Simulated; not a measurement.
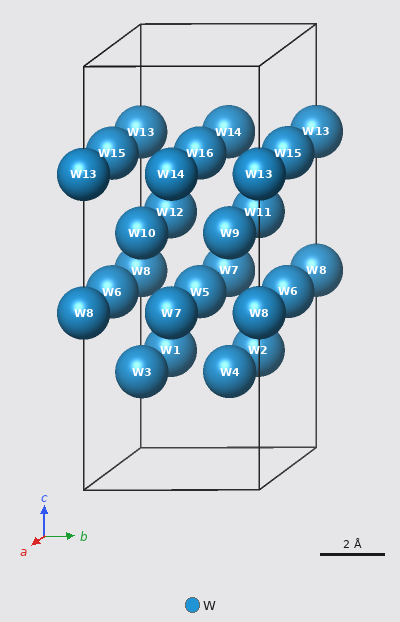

**Figure 1.** The starting structure (spheres-only view of the cell of the calculation, with the vacuum cut short, seen slightly off an axis; atoms are numbered from 1 in the order of the input). An atom can appear more than once, as a periodic image.

# Run report: W, geometry relaxation (part 1 of 3)

The run: geometry relaxation of W (slab, 16 atoms in the cell). Method and program: DFT PBE, scalar-relativistic, plane waves, PAW, no spin polarisation.

The structure derives from an entry of the Crystallography Open Database. The input holds or restrains some coordinates. Figures and captions count atoms from 1; the log counts them from 0 in places.

**Input**
```yaml
crystal:
  lattice:
    - [5.5140796781, 0.0, 0.0]
    - [-1.8380265594, 5.1987241765, 0.0]
    - [0.0, 0.0, 23.7533408062]
  atoms:
    - { symbol: W, position: [0.25, 0.25, 0.3578444005] }
    - { symbol: W, position: [0.25, 0.75, 0.3578444005] }
    - { symbol: W, position: [0.75, 0.25, 0.3578444005] }
    - { symbol: W, position: [0.75, 0.75, 0.3578444005] }
    - { symbol: W, position: [0.5, 0.5, 0.4526148002] }
    - { symbol: W, position: [0.5, 0.0, 0.4526148002] }
    - { symbol: W, position: [0.0, 0.5, 0.4526148002] }
    - { symbol: W, position: [0.0, 0.0, 0.4526148002] }
    - { symbol: W, position: [0.75, 0.75, 0.5473851998] }
    - { symbol: W, position: [0.75, 0.25, 0.5473851998] }
    - { symbol: W, position: [0.25, 0.75, 0.5473851998] }
    - { symbol: W, position: [0.25, 0.25, 0.5473851998] }
    - { symbol: W, position: [0.0, 0.0, 0.6421555995] }
    - { symbol: W, position: [0.0, 0.5, 0.6421555995] }
    - { symbol: W, position: [0.5, 0.0, 0.6421555995] }
    - { symbol: W, position: [0.5, 0.5, 0.6421555995] }
basis:
  ecutwfc: 420
kpoints:
  mp_grid: { grid: [6, 6, 1] }
hamiltonian:
  xc: pbe
scf:
  occupations: { method: gaussian, width: 0.1 }
output:
  forces: true
  eigenvalues: true
  write_density: true
  write_potential: true
  elf: true
  volumetric_format: npy
relax:
  adjacent_minimum: "off"
  f_tol: 0.03
  max_steps: 70
  constraints: [{ sites: [0, 1, 2, 3, 4, 5, 6, 7] }]
efield:
  axis: 3
  dipole_correction: true
```

Run as:
```bash
dft run input.yaml --threads 4 --pin off --max-ram 10240MiB --backend cpu --events-out ev --progress --plain --runs-dir out
```

**Log**
```
Engine: dft, aarch64-unknown-linux-gnu
Pseudopotentials: kind: paw
Pseudopotential: W, paw, valence charge 14, recommended cutoff 420 eV (normal), W.paw
Functional definition: PBE
  parameter kappa = 0.804
  parameter beta = 0.06672455060314922
  exchange = pbe_x(kappa = kappa, mu = beta*pi^2/3)
  correlation = pbe_c(beta = beta)
Crystal: 16 atoms, lattice volume = 680.918 Å³
Basis set: ecut = 420 eV, 13267 PW (Γ), exchange–correlation on 80×80×320 points (8 copies of the dense FFT grid, shifted against one another)
Bands: 135, of which v1, the nominal top of the filled ones, is band 112 counted from 1 (111 counted from 0)
Symmetry: 16 space group operations
k-points: 13 of 36
Non-local potential: W, projectors of the file, l = 0: 3, l = 1: 2, l = 2: 2, l = 3: 1
PAW form: soft (Blöchl's): semilocal exchange-correlation on the pseudo side does not see the compensation charge
PAW one-centre angular grid: W, 590 points (default); XC on 64 Gauss nodes
Initial density: superposition of atomic densities (neutral atoms: chi_scale 0, normalization atom), corrected by the library's trained network
Initial wavefunctions: pseudopotential atomic-orbital guess
Functional: x = pbe(κ = 0.804, μ = 0.2195149727645171), c = pbe(β = 0.06672455060314922)
SCF iter   1: F=—  HF=-166145.672620 eV  |F-HF|=—  |Δ(HF+E_count)|=         —  Δρ=9.78e-3  dr2=7.73e0  ethr=1.77e-3  p=0.000 e·Å  D=1.59e-13 V/Å  ΔV_dip=-0.00 eV  dr2_dipole=1.07e-9  V_vac-E_F(+/−)=5.06/5.06 eV  ⟨swp⟩=9.5  Hψ=8869  notcnv=0
efield: sawtooth ramp at fractional position 0.9500 (placed from the atoms, in the widest stretch of the axis that holds none; the zero of the levels goes with the place), width 0.1000; the density the first Hamiltonian is built on has a dipole p = 0.000 e·Å; the dipole correction subtracts the counter field D = 1.59e-13 V/Å, which shifts the + side's vacuum level by -0.00 eV against the − side's; the planar-averaged density in the ramp window peaks in size at 2.6e-5 e/Å³
preconditioner: auto → LDOS  [metal: Δε(μ)=0.037 eV  Ē_g=4.481 eV  σ=0.100 eV  W_gap=0.20  n_scr=120 (ndim 8)  ℏωp=13.9 eV  f_vac=0.544  D(μ)=16.10/eV (n_scr^D=98)  β→1.0]
SCF iter   2: F=—  HF=-166145.324064 eV  |F-HF|=—  |Δ(HF+E_count)|=   3.49e-1  Δρ=2.67e-3  dr2=6.72e-2  ethr=1.77e-3  p=-0.000 e·Å  D=-1.66e-7 V/Å  ΔV_dip=0.00 eV  dr2_dipole=1.62e-9  V_vac-E_F(+/−)=4.93/4.93 eV  ⟨swp⟩=2.3  Hψ=2134  notcnv=0  defer=102
SCF iter   3: F=—  HF=-166145.323710 eV  |F-HF|=—  |Δ(HF+E_count)|=   3.54e-4  Δρ=9.31e-4  dr2=2.63e-2  ethr=3.00e-5  p=0.000 e·Å  D=2.08e-7 V/Å  ΔV_dip=-0.00 eV  dr2_dipole=3.34e-11  V_vac-E_F(+/−)=4.89/4.89 eV  ⟨swp⟩=3.8  Hψ=3665  notcnv=0  defer=152
SCF iter   4: F=—  HF=-166145.322382 eV  |F-HF|=—  |Δ(HF+E_count)|=   1.33e-3  Δρ=2.89e-4  dr2=2.32e-3  ethr=1.17e-5  p=0.000 e·Å  D=4.18e-7 V/Å  ΔV_dip=-0.00 eV  dr2_dipole=5.82e-10  V_vac-E_F(+/−)=4.89/4.89 eV  ⟨swp⟩=2.1  Hψ=2086  notcnv=0  defer=152
SCF iter   5: F=—  HF=-166145.322380 eV  |F-HF|=—  |Δ(HF+E_count)|=   1.70e-6  Δρ=7.91e-5  dr2=1.07e-4  ethr=1.04e-6  p=0.000 e·Å  D=1.50e-7 V/Å  ΔV_dip=-0.00 eV  dr2_dipole=1.47e-10  V_vac-E_F(+/−)=4.89/4.89 eV  ⟨swp⟩=2.1  Hψ=2476  notcnv=0  defer=124
SCF iter   6: F=-166145.322395 eV  HF=-166145.322401 eV  |F-HF|=6.01e-6  |Δ(HF+E_count)|=   2.09e-5  Δρ=2.30e-5  dr2=1.60e-5  ethr=1.00e-8  p=0.000 e·Å  D=6.11e-8 V/Å  ΔV_dip=-0.00 eV  dr2_dipole=2.14e-11  V_vac-E_F(+/−)=4.89/4.89 eV  ⟨swp⟩=23.2  Hψ=20510  notcnv=0
SCF 1 converged in 6 iterations: F = -166145.322395 eV  dr2 = 1.60e-5
  greatest PAW one-centre occupation: 1.000 electrons in one spin orbital (limit 2), on the W atom at site 15 (counted from 0), in its partial waves of l = 0
relax step   1: F+E_penalty+E_count = -166145.32239497 eV  Δ(F+E_penalty+E_count) = +0.000e0 eV  max|allowed force component| = 6.604e-1 eV/Å  Δτ_max = 0.0000 Å  (6 SCF iters, dr2 threshold 2.25e-5 eV, accepted)
Initial density: handed on by an earlier stage of this run
Initial wavefunctions: those handed on with the density
iter 1 solved again at ethr=1.30e-3 eV; its pass at ethr=3.10e-3 eV (dr2=2.92e0 eV) is discarded
SCF iter   1: F=—  HF=-166145.318215 eV  |F-HF|=—  |Δ(HF+E_count)|=         —  Δρ=1.15e-2  dr2=3.02e0  ethr=1.30e-3  p=0.000 e·Å  D=3.99e-7 V/Å  ΔV_dip=-0.00 eV  dr2_dipole=1.01e-2  V_vac-E_F(+/−)=4.91/4.91 eV  ⟨swp⟩=1.8  Hψ=6521  notcnv=0  defer=83
efield: sawtooth ramp at fractional position 0.9500 (handed on by an earlier solve), width 0.1000; the density the first Hamiltonian is built on has a dipole p = 0.000 e·Å; the dipole correction subtracts the counter field D = 3.99e-7 V/Å, which shifts the + side's vacuum level by -0.00 eV against the − side's; the planar-averaged density in the ramp window peaks in size at 1.1e-6 e/Å³
preconditioner: auto → LDOS  [metal: Δε(μ)=0.023 eV  Ē_g=4.606 eV  σ=0.100 eV  W_gap=0.13  n_scr=120 (ndim 8)  ℏωp=13.9 eV  f_vac=0.553  D(μ)=12.52/eV (n_scr^D=74)  β→1.0]
SCF iter   2: F=—  HF=-166145.182979 eV  |F-HF|=—  |Δ(HF+E_count)|=   1.35e-1  Δρ=7.27e-3  dr2=1.75e0  ethr=1.30e-3  p=0.056 e·Å  D=1.48e-2 V/Å  ΔV_dip=-0.35 eV  dr2_dipole=9.65e-2  V_vac-E_F(+/−)=4.59/4.94 eV  ⟨swp⟩=3.2  Hψ=3013  notcnv=0  defer=83
SCF iter   3: F=—  HF=-166144.964139 eV  |F-HF|=—  |Δ(HF+E_count)|=   2.19e-1  Δρ=1.84e-3  dr2=6.79e-2  ethr=7.81e-4  p=0.038 e·Å  D=1.01e-2 V/Å  ΔV_dip=-0.24 eV  dr2_dipole=4.99e-3  V_vac-E_F(+/−)=4.70/4.94 eV  ⟨swp⟩=2.4  Hψ=2778  notcnv=0  defer=160
SCF iter   4: F=—  HF=-166144.952458 eV  |F-HF|=—  |Δ(HF+E_count)|=   1.17e-2  Δρ=6.94e-4  dr2=1.03e-2  ethr=3.03e-5  p=0.045 e·Å  D=1.19e-2 V/Å  ΔV_dip=-0.28 eV  dr2_dipole=1.48e-4  V_vac-E_F(+/−)=4.66/4.94 eV  ⟨swp⟩=3.0  Hψ=3164  notcnv=0  defer=161
SCF iter   5: F=—  HF=-166144.952791 eV  |F-HF|=—  |Δ(HF+E_count)|=   3.33e-4  Δρ=2.33e-4  dr2=3.52e-4  ethr=4.58e-6  p=0.047 e·Å  D=1.25e-2 V/Å  ΔV_dip=-0.30 eV  dr2_dipole=7.81e-9  V_vac-E_F(+/−)=4.65/4.94 eV  ⟨swp⟩=2.2  Hψ=2396  notcnv=0  defer=162
SCF iter   6: F=—  HF=-166144.953120 eV  |F-HF|=—  |Δ(HF+E_count)|=   3.29e-4  Δρ=8.75e-5  dr2=7.25e-5  ethr=1.57e-7  p=0.048 e·Å  D=1.27e-2 V/Å  ΔV_dip=-0.30 eV  dr2_dipole=3.13e-7  V_vac-E_F(+/−)=4.64/4.94 eV  ⟨swp⟩=2.9  Hψ=2937  notcnv=0  defer=162
SCF iter   7: F=-166144.953189 eV  HF=-166144.953188 eV  |F-HF|=5.63e-7  |Δ(HF+E_count)|=   6.80e-5  Δρ=2.35e-5  dr2=6.60e-6  ethr=1.22e-8  p=0.048 e·Å  D=1.28e-2 V/Å  ΔV_dip=-0.30 eV  dr2_dipole=1.08e-7  V_vac-E_F(+/−)=4.64/4.94 eV  ⟨swp⟩=26.6  Hψ=21818  notcnv=0
SCF 2 converged in 7 iterations: F = -166144.953189 eV  dr2 = 6.60e-6
  greatest PAW one-centre occupation: 1.000 electrons in one spin orbital (limit 2), on the W atom at site 3 (counted from 0), in its partial waves of l = 0
relax step   2: F+E_penalty+E_count = -166144.95318875 eV  Δ(F+E_penalty+E_count) = +3.692e-1 eV  max|allowed force component| = 1.750e0 eV/Å  Δτ_max = 0.1908 Å  (7 SCF iters, dr2 threshold 2.73e-5 eV, rejected (line search))
iter 1 solved again at ethr=4.38e-4 eV; its pass at ethr=3.10e-3 eV (dr2=9.81e-1 eV) is discarded
SCF iter   1: F=—  HF=-166145.527778 eV  |F-HF|=—  |Δ(HF+E_count)|=         —  Δρ=6.33e-3  dr2=9.02e-1  ethr=4.38e-4  p=0.048 e·Å  D=1.28e-2 V/Å  ΔV_dip=-0.30 eV  dr2_dipole=1.24e-2  V_vac-E_F(+/−)=4.63/4.93 eV  ⟨swp⟩=2.0  Hψ=5746  notcnv=0  defer=126
efield: sawtooth ramp at fractional position 0.9500 (handed on by an earlier solve), width 0.1000; the density the first Hamiltonian is built on has a dipole p = 0.048 e·Å; the dipole correction subtracts the counter field D = 1.28e-2 V/Å, which shifts the + side's vacuum level by -0.30 eV against the − side's; the planar-averaged density in the ramp window peaks in size at 2.6e-6 e/Å³
preconditioner: auto → LDOS  [metal: Δε(μ)=0.031 eV  Ē_g=4.495 eV  σ=0.100 eV  W_gap=0.17  n_scr=120 (ndim 8)  ℏωp=13.9 eV  f_vac=0.547  D(μ)=15.30/eV (n_scr^D=94)  β→1.0]
SCF iter   2: F=—  HF=-166145.463617 eV  |F-HF|=—  |Δ(HF+E_count)|=   6.42e-2  Δρ=3.70e-3  dr2=3.45e-1  ethr=4.02e-4  p=0.020 e·Å  D=5.21e-3 V/Å  ΔV_dip=-0.12 eV  dr2_dipole=7.49e-3  V_vac-E_F(+/−)=4.79/4.92 eV  ⟨swp⟩=3.3  Hψ=3133  notcnv=0  defer=126
SCF iter   3: F=—  HF=-166145.420866 eV  |F-HF|=—  |Δ(HF+E_count)|=   4.28e-2  Δρ=1.03e-3  dr2=2.76e-2  ethr=1.54e-4  p=0.028 e·Å  D=7.35e-3 V/Å  ΔV_dip=-0.17 eV  dr2_dipole=4.48e-3  V_vac-E_F(+/−)=4.74/4.92 eV  ⟨swp⟩=2.2  Hψ=2737  notcnv=0  defer=127
SCF iter   4: F=—  HF=-166145.416034 eV  |F-HF|=—  |Δ(HF+E_count)|=   4.83e-3  Δρ=3.15e-4  dr2=3.19e-3  ethr=1.23e-5  p=0.024 e·Å  D=6.30e-3 V/Å  ΔV_dip=-0.15 eV  dr2_dipole=9.28e-4  V_vac-E_F(+/−)=4.77/4.92 eV  ⟨swp⟩=3.1  Hψ=3054  notcnv=0  defer=128
SCF iter   5: F=—  HF=-166145.416278 eV  |F-HF|=—  |Δ(HF+E_count)|=   2.44e-4  Δρ=1.04e-4  dr2=1.91e-4  ethr=1.42e-6  p=0.022 e·Å  D=5.83e-3 V/Å  ΔV_dip=-0.14 eV  dr2_dipole=1.47e-5  V_vac-E_F(+/−)=4.77/4.91 eV  ⟨swp⟩=2.1  Hψ=2212  notcnv=0  defer=128
SCF iter   6: F=—  HF=-166145.416287 eV  |F-HF|=—  |Δ(HF+E_count)|=   8.94e-6  Δρ=3.68e-5  dr2=7.30e-6  ethr=8.53e-8  p=0.022 e·Å  D=5.82e-3 V/Å  ΔV_dip=-0.14 eV  dr2_dipole=1.38e-7  V_vac-E_F(+/−)=4.78/4.91 eV  ⟨swp⟩=2.4  Hψ=2505  notcnv=0  defer=128
SCF iter   7: F=—  HF=-166145.416508 eV  |F-HF|=—  |Δ(HF+E_count)|=   2.21e-4  Δρ=1.67e-5  dr2=1.75e-6  ethr=3.26e-9  p=0.022 e·Å  D=5.80e-3 V/Å  ΔV_dip=-0.14 eV  dr2_dipole=1.24e-9  V_vac-E_F(+/−)=4.78/4.91 eV  ⟨swp⟩=2.8  Hψ=2974  notcnv=0  defer=166
SCF iter   8: F=—  HF=-166145.416511 eV  |F-HF|=—  |Δ(HF+E_count)|=   3.50e-6  Δρ=4.36e-6  dr2=4.22e-7  ethr=7.82e-10  p=0.022 e·Å  D=5.80e-3 V/Å  ΔV_dip=-0.14 eV  dr2_dipole=1.10e-7  V_vac-E_F(+/−)=4.78/4.91 eV  ⟨swp⟩=2.9  Hψ=2660  notcnv=0  defer=166
SCF iter   9: F=-166145.416512 eV  HF=-166145.416512 eV  |F-HF|=8.73e-10  |Δ(HF+E_count)|=   1.68e-7  Δρ=1.02e-6  dr2=1.83e-8  ethr=4.46e-11  p=0.022 e·Å  D=5.80e-3 V/Å  ΔV_dip=-0.14 eV  dr2_dipole=6.81e-9  V_vac-E_F(+/−)=4.78/4.91 eV  ⟨swp⟩=20.2  Hψ=16880  notcnv=0
SCF 3 converged in 9 iterations: F = -166145.416512 eV  dr2 = 1.83e-8
relax step   3: F+E_penalty+E_count = -166145.41651153 eV  Δ(F+E_penalty+E_count) = -9.412e-2 eV  max|allowed force component| = 2.713e-1 eV/Å  Δτ_max = 0.0929 Å  (9 SCF iters, accepted)
SCF iter   1: F=—  HF=-166145.433628 eV  |F-HF|=—  |Δ(HF+E_count)|=         —  Δρ=1.18e-3  dr2=3.28e-2  ethr=1.52e-4  p=0.022 e·Å  D=5.80e-3 V/Å  ΔV_dip=-0.14 eV  dr2_dipole=6.27e-7  V_vac-E_F(+/−)=4.77/4.91 eV  ⟨swp⟩=2.4  Hψ=2857  notcnv=0  defer=120
efield: sawtooth ramp at fractional position 0.9500 (handed on by an earlier solve), width 0.1000; the density the first Hamiltonian is built on has a dipole p = 0.022 e·Å; the dipole correction subtracts the counter field D = 5.80e-3 V/Å, which shifts the + side's vacuum level by -0.14 eV against the − side's; the planar-averaged density in the ramp window peaks in size at 2.2e-6 e/Å³
preconditioner: auto → LDOS  [metal: Δε(μ)=0.017 eV  Ē_g=4.489 eV  σ=0.100 eV  W_gap=0.09  n_scr=120 (ndim 8)  ℏωp=13.9 eV  f_vac=0.544  D(μ)=16.20/eV (n_scr^D=98)  β→1.0]
SCF iter   2: F=—  HF=-166145.431196 eV  |F-HF|=—  |Δ(HF+E_count)|=   2.43e-3  Δρ=7.20e-4  dr2=1.45e-2  ethr=1.46e-5  p=0.016 e·Å  D=4.33e-3 V/Å  ΔV_dip=-0.10 eV  dr2_dipole=6.54e-4  V_vac-E_F(+/−)=4.81/4.91 eV  ⟨swp⟩=3.1  Hψ=2968  notcnv=0  defer=123
SCF iter   3: F=—  HF=-166145.429601 eV  |F-HF|=—  |Δ(HF+E_count)|=   1.59e-3  Δρ=1.98e-4  dr2=1.09e-3  ethr=6.47e-6  p=0.018 e·Å  D=4.72e-3 V/Å  ΔV_dip=-0.11 eV  dr2_dipole=2.25e-4  V_vac-E_F(+/−)=4.80/4.91 eV  ⟨swp⟩=2.8  Hψ=2775  notcnv=0  defer=123
SCF iter   4: F=—  HF=-166145.429654 eV  |F-HF|=—  |Δ(HF+E_count)|=   5.25e-5  Δρ=6.34e-5  dr2=1.36e-4  ethr=4.87e-7  p=0.017 e·Å  D=4.51e-3 V/Å  ΔV_dip=-0.11 eV  dr2_dipole=4.94e-5  V_vac-E_F(+/−)=4.80/4.91 eV  ⟨swp⟩=3.0  Hψ=2821  notcnv=0  defer=123
SCF iter   5: F=—  HF=-166145.429674 eV  |F-HF|=—  |Δ(HF+E_count)|=   2.06e-5  Δρ=2.38e-5  dr2=1.14e-5  ethr=6.06e-8  p=0.017 e·Å  D=4.41e-3 V/Å  ΔV_dip=-0.10 eV  dr2_dipole=1.02e-7  V_vac-E_F(+/−)=4.80/4.91 eV  ⟨swp⟩=2.1  Hψ=2184  notcnv=0  defer=123
SCF iter   6: F=-166145.429676 eV  HF=-166145.429675 eV  |F-HF|=6.39e-7  |Δ(HF+E_count)|=   6.98e-7  Δρ=8.05e-6  dr2=3.93e-7  ethr=2.05e-9  p=0.017 e·Å  D=4.41e-3 V/Å  ΔV_dip=-0.10 eV  dr2_dipole=3.44e-8  V_vac-E_F(+/−)=4.80/4.91 eV  ⟨swp⟩=21.8  Hψ=18058  notcnv=0
SCF 4 converged in 6 iterations: F = -166145.429676 eV  dr2 = 3.93e-7
relax step   4: F+E_penalty+E_count = -166145.42967577 eV  Δ(F+E_penalty+E_count) = -1.316e-2 eV  max|allowed force component| = 1.569e-2 eV/Å  Δτ_max = 0.0188 Å  (6 SCF iters, dr2 threshold 4.60e-6 eV, accepted)
iter 1 solved again at ethr=1.74e-10 eV; its pass at ethr=3.10e-3 eV (dr2=3.89e-7 eV) is discarded
```

Run time: a run of the PBE relaxation behind this (16 atoms in its input) took 3.1 min of wall time on 4 threads of Intel Xeon at 2.7 GHz, with a peak memory of 2.3 GiB. The host was shared, so the time is rough. The program was a development build.
